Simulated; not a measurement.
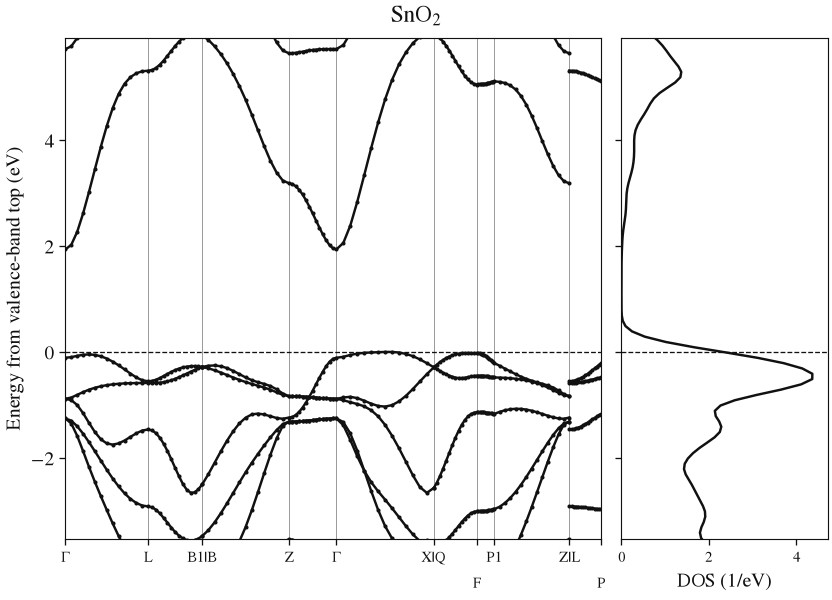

Band structure and density of states. Energies are counted from the top of the valence band. The DOS curve is built from the levels of the k mesh with Gaussians 0.55 eV wide, which also blur the band edges; ripples of that width can come from the mesh.

**What lattice type does the k path imply?**

A rhombohedral lattice: the path Γ–L–B1|B–Z–Γ–X|Q–F–P1–Z|L–P runs through the special points of its Brillouin zone.

System: SnO$_{2}$, space group R-3m, 3 atoms in the primitive cell.

Space group R-3m:H (No. 166). a = 3.234 Å, b = 3.234 Å, c = 14.402 Å, α = 90.00°, β = 90.00°, γ = 120.00°
```json
{"atom": "Sn", "site": "3b", "symmetry": "-3m", "x": "0.6667", "y": "0.3333", "z": "0.8333"}
{"atom": "O", "site": "6c", "symmetry": "3m", "x": "0.0000", "y": "0.0000", "z": "0.7628"}
```

PBE, built-in PAW, no spin polarisation, no spin-orbit coupling, 10×10×10 k mesh, 420 eV cutoff, Fermi-Dirac smearing of 0.05 eV.

**Read off the fundamental gap and say whether it is direct.**

The material is gapped. The gap along this path is 1.94 eV and indirect, from the valence-band top between Γ and X to the conduction-band bottom at Γ; the smallest direct gap is 2.05 eV, at Γ. At F the top valence band lies only 0.02 eV lower.

**What are the direct gaps at Γ, L and P1?**

The direct gaps are 2.05 eV at Γ, 5.87 eV at L and 5.32 eV at P1.

**Where is the tallest peak of the filled states in the window?**

Within the window shown, the tallest peak of the filled states lies 0.4 eV under the valence-band top, at about 4.4 states per eV and cell.

LDA, GGA and most meta-GGA functionals understate gaps. The usual form of SnO2 is rutile. In reduced coordinates of the cell that was run, L is (0.5, 0, 0), B1 is (0.5, 0.192, −0.192), B is (0.808, 0.5, 0.192), Z is (0.5, 0.5, 0.5), X is (0.346, 0, −0.346), Q is (0.654, 0.346, 0), F is (0.5, 0.5, 0), P1 is (0.654, 0.654, 0.192) and P is (0.808, 0.346, 0.346).

The PBE band structure behind this (3 atoms in its input) took 4.5 s of wall time on 2 threads of Arm Neoverse V1. Command: `dft run input.yaml --threads 2 --pin off --max-ram 5632MiB --backend cpu --events-out ev --progress --plain --runs-dir out`. The host was shared, so the time is rough. The program was a development build.
